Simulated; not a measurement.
The input:

```yaml
crystal:
  lattice:
    - [1.9815661262, 1.1440577364, 6.6610334788]
    - [-1.9815661262, 1.1440577364, 6.6610334788]
    - [0.0, -2.2881154728, 6.6610334788]
  atoms:
    - { symbol: Pt, position: [0.1296666667, 0.1296666667, 0.1296666667] }
    - { symbol: Pt, position: [0.8703333333, 0.8703333333, 0.8703333333] }
    - { symbol: Te, position: [0.402, 0.402, 0.402] }
    - { symbol: Te, position: [0.598, 0.598, 0.598] }
hamiltonian:
  xc: pbe
  pseudopotentials: { kind: paw }
kpoints:
  mp_grid: { grid: [8, 8, 8] }
  band_path:
    path:
      - [[0.0, 0.0, 0.0], [0.5, 0.0, 0.0], [0.5, 0.1863329093, -0.1863329093]]
      - [[0.8136670907, 0.5, 0.1863329093], [0.5, 0.5, 0.5], [0.0, 0.0, 0.0], [0.3431664546, 0.0, -0.3431664546]]
      - [[0.6568335454, 0.3431664546, 0.0], [0.5, 0.5, 0.0], [0.6568335454, 0.6568335454, 0.1863329093], [0.5, 0.5, 0.5]]
      - [[0.5, 0.0, 0.0], [0.8136670907, 0.3431664546, 0.3431664546]]
    npoints: 14
scf:
  occupations: { method: fermi_dirac, width: 0.05 }
  n_extra_bands: 10
output:
  forces: true
  stress: true
  eigenvalues: true
  fatbands: false
```

System: PtTe, space group R-3m, 4 atoms in the primitive cell.

Computed with an electronic-structure code: PBE, built-in PAW, no spin polarisation, no spin-orbit coupling, 8×8×8 k mesh, 420 eV cutoff, Fermi-Dirac smearing of 0.05 eV.

Predict the main features of the band structure. The path is Γ–L–B1|B–Z–Γ–X|Q–F–P1–Z|L–P.

A metal: 4 bands cross the Fermi level along this path. Bands cross the Fermi level on Γ–L, L–B1, B–Z, Z–Γ, Γ–X, P1–Z and L–P, and not on Q–F and F–P1. At P the nearest levels lie 0.83 eV below and 2.25 eV above the Fermi level.

Spin-orbit coupling is left out, which matters for Pt and Te. The cell is at 5 GPa in this functional. In reduced coordinates of the cell that was run, L is (0.5, 0, 0), B1 is (0.5, 0.186, −0.186), B is (0.814, 0.5, 0.186), Z is (0.5, 0.5, 0.5), X is (0.343, 0, −0.343), Q is (0.657, 0.343, 0), F is (0.5, 0.5, 0), P1 is (0.657, 0.657, 0.186) and P is (0.814, 0.343, 0.343).

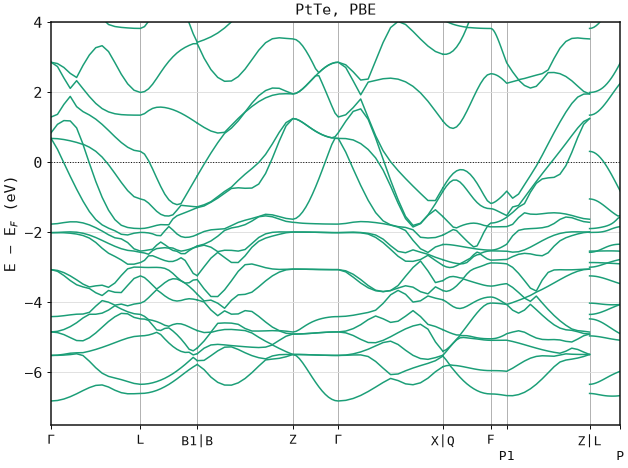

Band structure. Energies are counted from the Fermi level.

The PBE band structure behind this (4 atoms in its input) needed 8.4 s of wall time on 2 threads of Intel Xeon Platinum 8488C (Sapphire Rapids), with a peak memory of 0.56 GiB. Command: `dft run input.yaml --threads 2 --pin off --max-ram 5632MiB --backend cpu --events-out ev --progress --plain --runs-dir out`. The host was shared, and the program was a development build.
